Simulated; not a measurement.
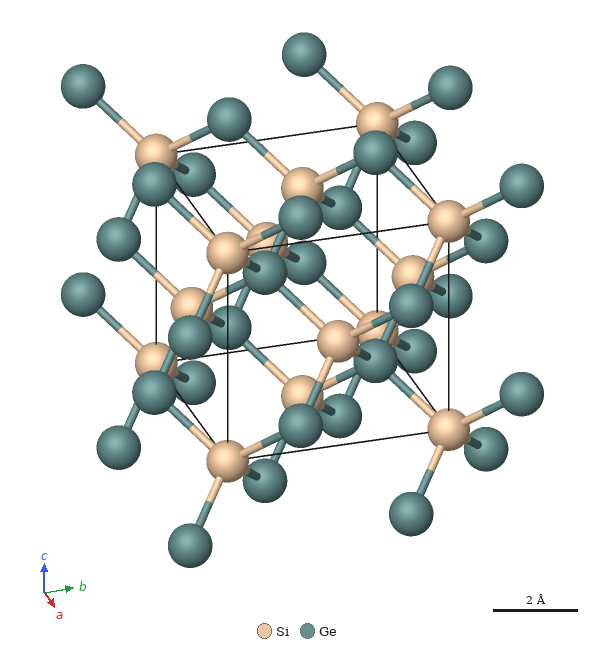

An orthographic ball-and-stick view of the structure, from a general direction. The box is the conventional unit cell; atoms on or close to its faces, edges and corners are drawn wherever they repeat. Atoms outside the box are added where they are bonded to one inside.

SiGe, space group F-43m (No. 216), a = 5.54 Å, b = 5.54 Å, c = 5.54 Å, α = 90.00°, β = 90.00°, γ = 90.00°.

The calculation used DFT, LC-wPBE, plane waves, PAW, with a basis cut at 420 eV, k-points about 0.33 Å⁻¹ apart, no spin polarisation.

> How large a gap does the method give, if there is one?

An insulator at this level, with a gap of 5.25 eV, indirect; the smallest direct gap is 7.14 eV.

> How far is the cell from zero pressure?

The computed pressure is -4.0 GPa (stretched: it would shrink).

It derives from a structure listed in the Materials Project. Earlier steps of the study may have refined or changed the cell and positions. It went into a calculation with the program.

Run time: the LC-wPBE single point behind this (2 atoms in its input) took 44 s of wall time on 2 threads of Arm Neoverse N1, with a peak memory of 1.4 GiB. The host was shared with other jobs. The program was a development build.
